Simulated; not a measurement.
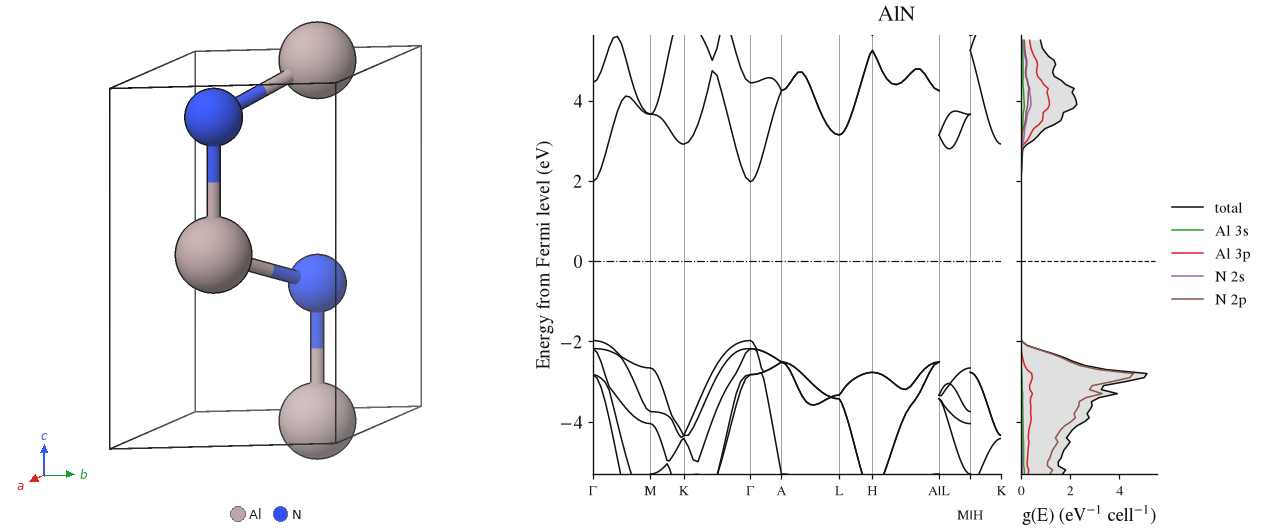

Write a caption that states what the plot shows.

Band structure and density of states of AlN, space group P6_3mc, 4 atoms in the cell, beside the structure. DFT PBEsol, scalar-relativistic, plane waves, PAW, no spin polarisation, 12×12×6 k mesh, Gaussian smearing of 0.02 eV. Energies are counted from the Fermi level. The partial curves are projected on Löwdin-orthogonalised atomic shells.

A wide-gap semiconductor or insulator. The gap along this path is 3.95 eV and direct: both edges lie at Γ. The top valence level at Γ is a single band, not degenerate (spin aside). The top valence band spans 2.4 eV and the lowest conduction band 3.3 eV. The direct gaps are 7.26 eV at K, 3.95 eV at Γ and 8.02 eV at H.

A run of the PBEsol single point behind this (4 atoms in its input) took 86 s (wall time) on one thread of Intel Xeon at 2.7 GHz, with a peak memory of 0.38 GiB. The host was shared with other jobs. The program was a development build.
